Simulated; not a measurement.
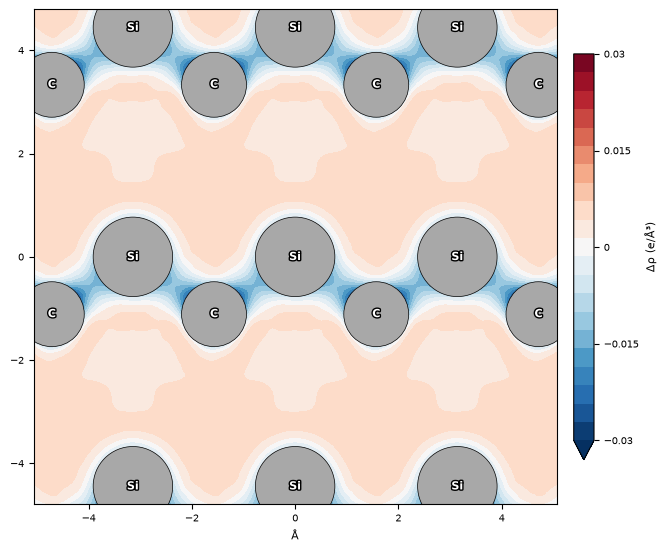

SiC. Difference of the valence pseudo-densities of two functionals at the same geometry, on the (011̄) plane of the calculation cell: REVPBE less BLYP.

Both computed with an electronic-structure code (plane waves, PAW), on the same k-point mesh. Grey discs cover the atomic cores.

Q: What does the difference map show?

A: Against BLYP, REVPBE gives more density in the space between the atoms (+0.005 e/Å³ on average) and a change of −0.013 e/Å³ at the midpoint of Si–C.

Of two timed runs behind this (inputs of 2 atoms), the shorter took 0.77 s of wall time and the longer 0.94 s, on 2 threads of Intel Xeon at 2.6 GHz (Ice Lake). The hosts were shared with other jobs. The program was a development build.
